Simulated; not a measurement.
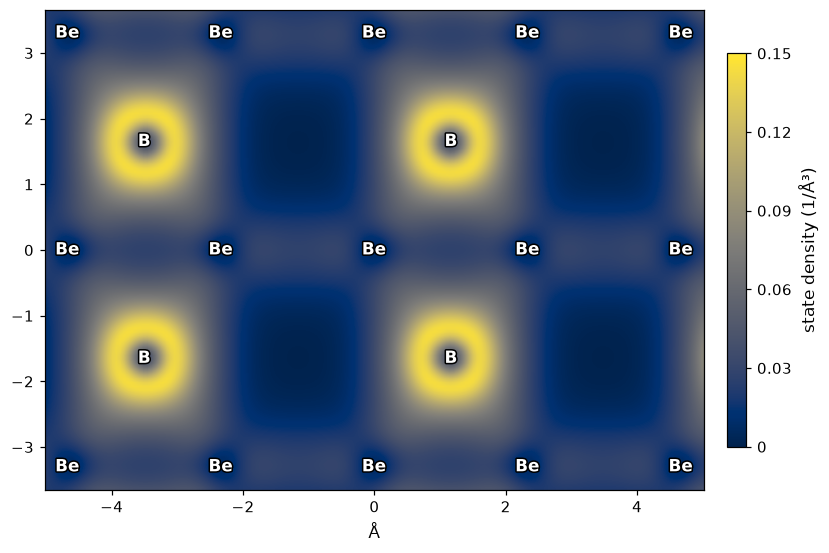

Figure 1: Be$_{2}$B. Density of the Kohn–Sham states from 0.0 to +1.2 eV about the Fermi level (the empty states just over the Fermi level), scaled to one electron a cell: a map on the (110) plane of the conventional cell.

Space group Fm-3m; the calculation finds a residual pressure of about −9 GPa at this fixed cell.

Theory: DFT r2SCAN, scalar-relativistic, plane waves, PAW.

Core electrons are frozen (PAW), so the fields are smoothed inside the atomic spheres.

```
Be B
1.0
     4.67000    0.00000    0.00000
     0.00000    4.67000    0.00000
     0.00000    0.00000    4.67000
Be B
8 4
Direct
  0.25000 0.25000 0.25000
  0.75000 0.75000 0.25000
  0.75000 0.25000 0.75000
  0.25000 0.75000 0.75000
  0.75000 0.25000 0.25000
  0.25000 0.75000 0.25000
  0.25000 0.25000 0.75000
  0.75000 0.75000 0.75000
  0.00000 0.00000 0.00000
  0.50000 0.50000 0.00000
  0.50000 0.00000 0.50000
  0.00000 0.50000 0.50000
```

Q: Describe these states.

A: Löwdin projections on the PAW files' atomic orbitals give B 2p (95 %). In space (atomic cells sized by Bader volumes) the density divides as B about 90 % and Be about 10 %.

Cost of the run: 2 s on 1 thread of Intel(R) Xeon(R) Platinum 8375C CPU @ 2.90GHz (Ice Lake), on a shared host, peak memory 0.42 GiB.
